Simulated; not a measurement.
# A series of single points on AlN

System: AlN (P2₁, 8 atoms in the cell).
Method: DFT r2SCAN, scalar-relativistic, plane waves, PAW, no spin polarisation.

The 7 runs differ only in the geometry, by a shift of atoms along one path in a fixed cell. The shift s is measured from run 4: Al4 moves along the Cartesian direction (−1.00, 0.00, 0.00), and Al1, Al2, Al3, N5, N6, N7 and N8 with it in fixed proportion. The structure derives from an entry of the Crystallography Open Database.

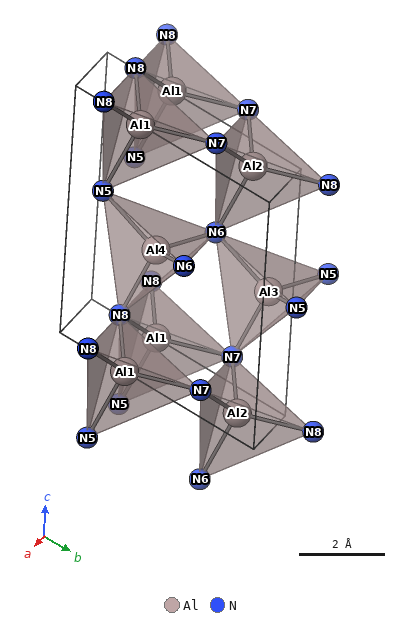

Figure 1. The structure of run 4 (polyhedral view of the cell of the calculation, seen slightly off an axis; polyhedra are completed across the faces of the cell; atoms are numbered from 1 in the order of the input).

### Input of run 4
```yaml
crystal:
  lattice:
    - [-3.1066653383, 0.0, 0.0]
    - [0.0, 5.380902208, 0.0]
    - [1.5533326691, -2.690451104, -4.9784048429]
  atoms:
    - { symbol: Al, position: [0.9894968923, 0.3324868821, 0.9983070976] }
    - { symbol: Al, position: [0.4894968923, 0.8324868821, 0.9983070976] }
    - { symbol: Al, position: [0.2588102053, 0.9158202155, 0.4983070976] }
    - { symbol: Al, position: [0.7588102053, 0.4158202155, 0.4983070976] }
    - { symbol: "N", position: [0.8168241726, 0.1416797845, 0.6166929024] }
    - { symbol: "N", position: [0.3168241726, 0.6416797845, 0.6166929024] }
    - { symbol: "N", position: [0.0498687298, 0.7250131179, 0.1166929024] }
    - { symbol: "N", position: [0.5498687298, 0.2250131179, 0.1166929024] }
basis:
  ecutwfc: 500
kpoints:
  mp_grid: { grid: [8, 8, 8] }
hamiltonian:
  xc: r2scan
scf:
  occupations: { method: gaussian, width: 0.05 }
output:
  forces: true
  stress: true
  eigenvalues: true
```

Command:
```bash
dft run input.yaml --threads 2 --pin off --max-ram 5120MiB --backend cpu --events-out ev --progress --plain --runs-dir out
```

Lattice vectors (Å) and fractional positions of run 4:
```
  -3.106665    0.000000    0.000000
   0.000000    5.380902    0.000000
   1.553333   -2.690451   -4.978405
Al  0.989497  0.332487  0.998307
Al  0.489497  0.832487  0.998307
Al  0.258810  0.915820  0.498307
Al  0.758810  0.415820  0.498307
N   0.816824  0.141680  0.616693
N   0.316824  0.641680  0.616693
N   0.049869  0.725013  0.116693
N   0.549869  0.225013  0.116693
```

Run 6 differs from it as follows:
```diff
-    - { symbol: Al, position: [0.9894968923, 0.3324868821, 0.9983070976] }
-    - { symbol: Al, position: [0.4894968923, 0.8324868821, 0.9983070976] }
-    - { symbol: Al, position: [0.2588102053, 0.9158202155, 0.4983070976] }
-    - { symbol: Al, position: [0.7588102053, 0.4158202155, 0.4983070976] }
-    - { symbol: "N", position: [0.8168241726, 0.1416797845, 0.6166929024] }
-    - { symbol: "N", position: [0.3168241726, 0.6416797845, 0.6166929024] }
-    - { symbol: "N", position: [0.0498687298, 0.7250131179, 0.1166929024] }
-    - { symbol: "N", position: [0.5498687298, 0.2250131179, 0.1166929024] }
+    - { symbol: Al, position: [0.9701835793, 0.3324868821, 0.9983070976] }
+    - { symbol: Al, position: [0.4701835793, 0.8324868821, 0.9983070976] }
+    - { symbol: Al, position: [0.2781235183, 0.9158202155, 0.4983070976] }
+    - { symbol: Al, position: [0.7781235183, 0.4158202155, 0.4983070976] }
+    - { symbol: "N", position: [0.8337796154, 0.1416797845, 0.6166929024] }
+    - { symbol: "N", position: [0.3337796154, 0.6416797845, 0.6166929024] }
+    - { symbol: "N", position: [0.032913287, 0.7250131179, 0.1166929024] }
+    - { symbol: "N", position: [0.532913287, 0.2250131179, 0.1166929024] }
```

### Results, with one run withheld

| run | shift s of Al4 (Å) | free energy per atom, from the lowest run given (meV) | pressure (GPa) | gap on the mesh (eV) | force along the path (eV/Å) |
| --- | --- | --- | --- | --- | --- |
| 1 | −0.1500 | 30.63 | −0.35 | 4.71 | 4.145 |
| 2 | −0.0900 | 7.30 | −0.08 | 4.84 | 2.076 |
| 3 | −0.0150 | 0.00 | 0.01 | 4.88 | −0.519 |
| 4 | 0.0000 | 1.46 | −0.01 | 4.87 | −1.038 |
| 5 | 0.0450 | 11.68 | −0.13 | 4.81 | −2.594 |
| 6 | 0.0600 | ? | ? | ? | ? |
| 7 | 0.0750 | 23.35 | −0.27 | 4.75 | −3.629 |

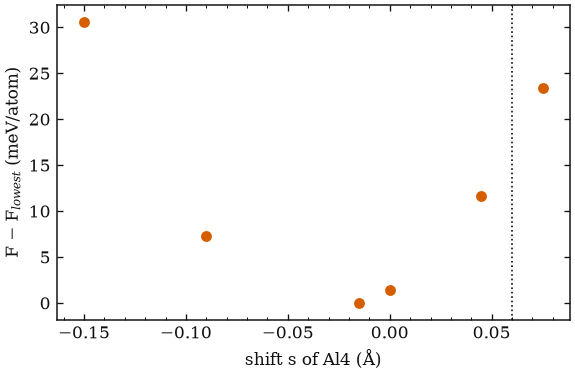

Figure 2. Free energy per atom of the runs given; the dotted line marks run 6.

Estimate the energy of run 6 from the others.

A cubic polynomial in the coordinate, fitted to the 6 runs given, misses them by under 0.01 meV per atom. With x = s + 0.0225, it reads F = −0.36189 + 32.386 x + 2161.6 x² + 8.417 x³ (meV per atom). At run 6 it gives 17.03 meV per atom, and the run itself gives 17.03. The slope of the fit gives a force −dF/ds of −3.114 eV/Å along the path (summed over the atoms that move), and the printed forces give −3.112 eV/Å. The fit has its minimum at s = −0.0300 Å. The gap on the mesh lies between 4.71 eV (run 1) and 4.88 eV (run 3); run 6 has 4.78 eV. These are gaps of this functional on this mesh, which can miss the band edges; they aren't the measured gap.

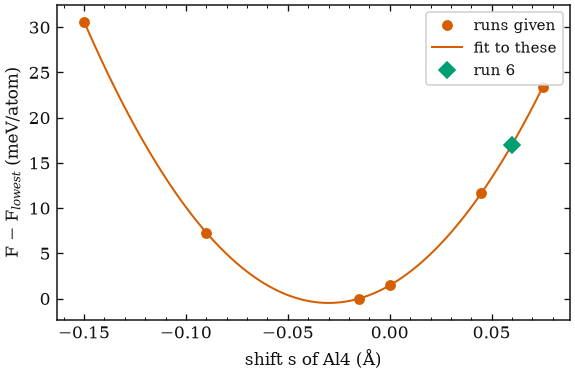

Figure 3. The fit and the withheld run.

### Output, shortened to warnings, some set-up lines, iterations and results (run 6)
```
Basis set: ecut = 500 eV, 2131 PW (Γ), exchange–correlation on 96×160×180 points (64 copies of the dense FFT grid, shifted against one another)
Symmetry: 4 space group operations
k-points: 150 of 512 (time reversal used)
Initial density: superposition of atomic densities (neutral atoms: chi_scale 0, normalization atom), corrected by the library's trained network
[...]
SCF iter   1: F=—  HF=-3713.516425 eV  |F-HF|=—  |Δ(HF+E_count)|=         —  Δρ=6.61e-3  dr2=3.57e-2  dr2_τ=6.23e-1  ethr=1.77e-3  ⟨swp⟩=6.8  Hψ=20988  notcnv=0  defer=28
SCF iter   2: F=—  HF=-3713.801310 eV  |F-HF|=—  |Δ(HF+E_count)|=   2.85e-1  Δρ=4.49e-3  dr2=7.59e-3  dr2_τ=5.91e-4  ethr=1.11e-4  ⟨swp⟩=3.0  Hψ=8375  notcnv=0  defer=523
SCF iter   3: F=—  HF=-3713.800667 eV  |F-HF|=—  |Δ(HF+E_count)|=   6.43e-4  Δρ=6.91e-4  dr2=2.93e-4  dr2_τ=1.23e-4  ethr=2.37e-5  ⟨swp⟩=1.1  Hψ=3106  notcnv=0  defer=373
SCF iter   4: F=—  HF=-3713.800643 eV  |F-HF|=—  |Δ(HF+E_count)|=   2.45e-5  Δρ=1.95e-4  dr2=3.34e-5  dr2_τ=1.95e-6  ethr=9.14e-7  ⟨swp⟩=2.0  Hψ=5315  notcnv=0  defer=373
SCF iter   5: F=—  HF=-3713.800635 eV  |F-HF|=—  |Δ(HF+E_count)|=   7.80e-6  Δρ=4.40e-5  dr2=1.87e-6  dr2_τ=2.00e-7  ethr=1.04e-7  ⟨swp⟩=2.0  Hψ=5398  notcnv=0  defer=373
SCF iter   6: F=—  HF=-3713.800635 eV  |F-HF|=—  |Δ(HF+E_count)|=   1.14e-7  Δρ=2.15e-5  dr2=4.57e-7  dr2_τ=9.38e-9  ethr=5.83e-9  ⟨swp⟩=2.0  Hψ=5339  notcnv=0  defer=373
SCF iter   7: F=-3713.800635 eV  HF=-3713.800635 eV  |F-HF|=2.42e-8  |Δ(HF+E_count)|=   4.16e-8  Δρ=6.86e-6  dr2=4.62e-8  dr2_τ=1.19e-9  ethr=3.13e-10  ⟨swp⟩=6.7  Hψ=15374  …
SCF 1 converged in 7 iterations: F = -3713.800635 eV  dr2 = 4.62e-8
SCF converged after 7 iterations
Free energy (F): -3713.800635 eV
Harris-Foulkes:  -3713.800635 eV  (|F-HF|=2.42e-8)
Internal energy: -3713.800635 eV  (E = F + TS)
E sigma→0 (E₀):  -3713.800635 eV
Fermi energy:    9.378714 eV
--- Per-component energies (eV) ---
  E_band       = 46.710597
  E_kinetic    = 642.414093
  E_local      = -895.936105  (includes V_loc(G=0)·N_el)
  E_nonlocal   = 217.014974
  E_hartree    = 314.258604
  E_xc         = -395.553355
  E_vxc        = -476.852428  (∫ρ·V_xc dr)
  E_paw        = -2409.807577  (= ΣΔE_a)
  E_vpaw       = -94.042571  (= ΣTr[D̂ρ^β])
  E_aug_tail   = 0.000071  (compensation charges beyond the density's cutoff)
  E_vtau       = 25.602178  (kinetic-family band-sum trace: ∫τ·v_τ [+ j·A + Jᵃ·Aᵃ] dr)
  E_ewald      = -1185.832650
  E_core_change = -0.358691  (= ΣΔE_core)
  E_smearing   = -0.000000  (= −TS)
  E_closure    = -0.000000  (closes the sum)
  Σ components = -3713.800635   (vs F -3713.800635, Δ=0.00e0)
--- Forces (eV/Å), atoms counted from 1 ---
  atom   1  Al    -0.55438149     0.03966053     0.05383021
  atom   2  Al    -0.55438149     0.03966053     0.05383021
  atom   3  Al     0.55438149    -0.03966053     0.05383021
  atom   4  Al     0.55438149    -0.03966053     0.05383021
  atom   5  N      0.25473791     0.01743319    -0.05381394
  atom   6  N      0.25473791     0.01743319    -0.05381394
  atom   7  N     -0.25473791    -0.01743319    -0.05381394
  atom   8  N     -0.25473791    -0.01743319    -0.05381394
  max |Σ_I F_I| component: 6.51e-5 eV/Å
--- Stress (GPa, compression-positive) ---
       -0.767818       0.344083       0.000000
        0.344132       0.072502      -0.000000
        0.000000      -0.000000       0.114209
  P = ⅓ Tr σ = -0.1937 GPa (-1.937 kbar)
```

Time and hardware: 6 timed runs behind this (r2SCAN single point; inputs of 8 atoms) took 30 to 31 s of wall time each (median 30 s), on 2 threads of Arm Neoverse V2. The hosts were shared with other jobs. The program was a development build.
